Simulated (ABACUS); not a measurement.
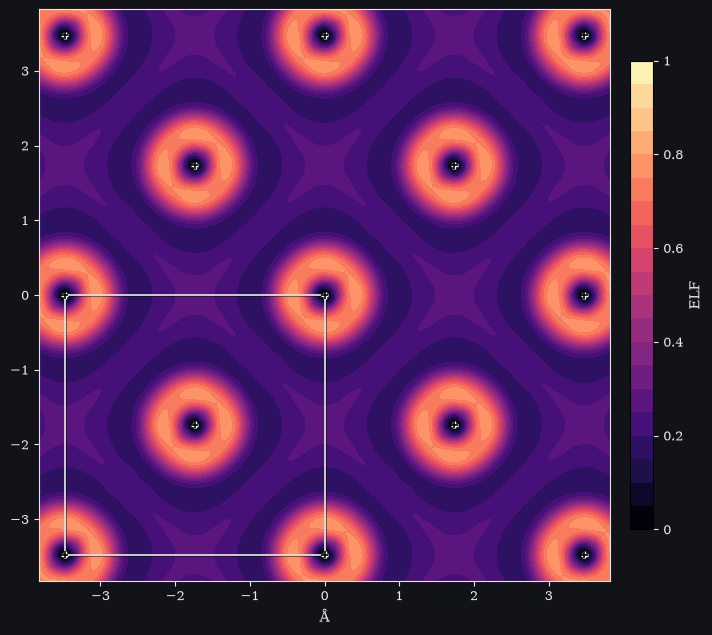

The ELF on a plane through atoms (crosses mark nuclei in the plane).

Theory: Kohn-Sham DFT of a periodic cell, PBE, PseudoDojo NC SR 0.4.1 PBE standard in ABACUS.

Candidates:
A. Ni, a = 3.48 Å, b = 3.48 Å, c = 3.48 Å, α = 90.00°, β = 90.00°, γ = 90.00°. Space group Fm-3m; a structure from a database of computed crystals, not necessarily the ambient phase; computed pressure about 8 GPa in this cell; spin-polarised.
B. TiS₂, a = 3.41 Å, b = 3.41 Å, c = 5.70 Å, α = 90.00°, β = 90.00°, γ = 120.00°. Space group P-3m1.

Which candidate gave the map?

Candidate A: Ni on the (010) plane of the conventional cell, which holds Ni. Ni–Ni (2.46 Å): the ELF is about 0.25 at the midpoint; no localised pair shows between them.

Timing: of two timed runs behind this (PBE single point), the shorter took 17 s of wall time and the longer 24 s, on 4 MPI ranks of Intel Xeon 6975P-C (Granite Rapids). The hosts were shared with other jobs.
